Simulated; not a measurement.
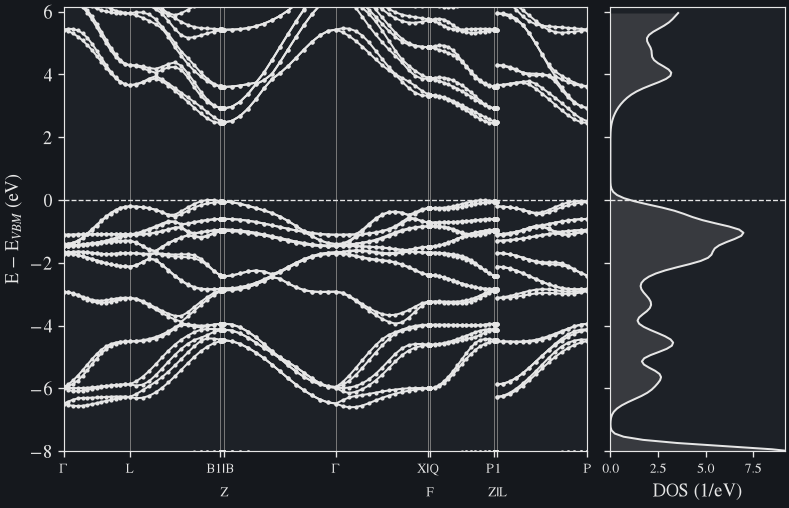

Band structure and density of states. Energies are counted from the top of the valence band. The DOS curve is built from the levels of the k mesh with Gaussians 0.55 eV wide, which also blur the band edges; ripples of that width can come from the mesh.

**Which of these calculations gave it?**
A. TlO$_{3}$I, space group R3m (No. 160), 5 atoms in the primitive cell (a = 6.302 Å, c = 7.966 Å (hexagonal axes)); PBEsol+SOC
B. hcp Sb, space group P6_3/mmc (No. 194), 2 atoms in the cell (a = 3.355 Å, c = 5.470 Å (hexagonal axes)); RPBE
C. Ti$_{3}$Nb, space group I4/mmm, 4 atoms in the primitive cell (a = 3.955 Å, c = 9.073 Å (tetragonal axes)); PBEsol
D. CaPd$_{2}$Ge$_{2}$, space group I4/mmm (No. 139), 5 atoms in the primitive cell (a = 4.309 Å, c = 10.112 Å (tetragonal axes)); LDA+SOC

A. A semiconductor. The gap along this path is 2.45 eV, from the valence-band top between L and B1 to the conduction-band bottom at B1; the smallest direct gap, at B1, is only slightly larger at 2.49 eV. At Z the lowest conduction band lies only 0.02 eV higher. At P1 the top valence band lies only 0.04 eV lower. The top valence band spans 1.1 eV and the lowest conduction band 3.0 eV. The direct gaps are 3.60 eV at F, 2.49 eV at P1 and 6.54 eV at Γ. A rhombohedral lattice: the path Γ–L–B1|B–Z–Γ–X|Q–F–P1–Z|L–P runs through the special points of its Brillouin zone.

PBEsol, built-in PAW, spin-orbit coupling, no magnetisation, 6×6×6 k mesh, 420 eV cutoff.

The PAW data sets were made with another functional. LDA, GGA and most meta-GGA functionals understate gaps. The cell comes from a database of computed structures, and whether it is the stable form of this composition wasn't checked. In reduced coordinates of the cell that was run, L is (0.5, 0, 0), B1 is (0.5, 0.48, −0.48), B is (0.52, 0.5, 0.48), Z is (0.5, 0.5, 0.5), X is (0.49, 0, −0.49), Q is (0.51, 0.49, 0), F is (0.5, 0.5, 0), P1 is (0.51, 0.51, 0.48) and P is (0.52, 0.49, 0.49).

Wall times: RPBE band structure (2 atoms), 1.9 s; PBEsol band structure (4 atoms), 12 s; PBEsol band structure with spin-orbit coupling (5 atoms), 99 s; LDA band structure with spin-orbit coupling (5 atoms), 1.9 min. They ran on 2 threads of various Arm Neoverse and Intel Xeon processors. Launch command: `dft run input.yaml --threads 2 --pin off --max-ram 5632MiB --backend cpu --events-out ev --progress --plain --runs-dir out`. Each time covers all that its run computed. The hosts were shared, and the program was a development build.
